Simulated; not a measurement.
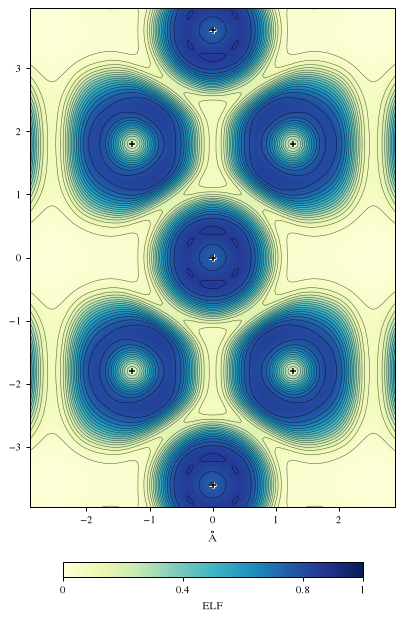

The electron localisation function on a plane through atoms (crosses mark nuclei in the plane).

These are results of DFT PBE, scalar-relativistic, plane waves, PAW, not measurements.

Candidates:
A. Si15PbC16 (cell charge +1, with a compensating background) (cell with a defect), a = 7.59 Å, b = 7.59 Å, c = 7.59 Å, α = 109.47°, β = 109.47°, γ = 109.47°. Spin-polarised.
B. Ti, a = 3.26 Å, b = 3.26 Å, c = 3.26 Å, α = 90.00°, β = 90.00°, γ = 90.00°. Space group Im-3m; computed without spin polarisation.
C. HfO2, a = 5.10 Å, b = 5.10 Å, c = 5.10 Å, α = 90.00°, β = 90.00°, γ = 90.00°. Space group Fm-3m.

Which candidate gave the map?

Answer. Candidate C: HfO2 on the (011) plane of the conventional cell, which holds Hf and O. Hf–O (2.21 Å): the ELF peaks at about 0.85 in the valence shell of O, 0.6 Å from its nucleus, and drops to about 0.15 between the two atoms; no shared electron pair shows on this line.

Wall times: PBE cell relaxation (2 runs), 1.2 to 6.7 s each on 2 to 4 threads; PBE relaxation (32 atoms), 2.3 min on 4 threads. They ran on AMD EPYC 9R45 (Zen 5) or Arm Neoverse V1. This isn't a like-for-like benchmark. The hosts were shared, so the times are rough. The program was a development build.
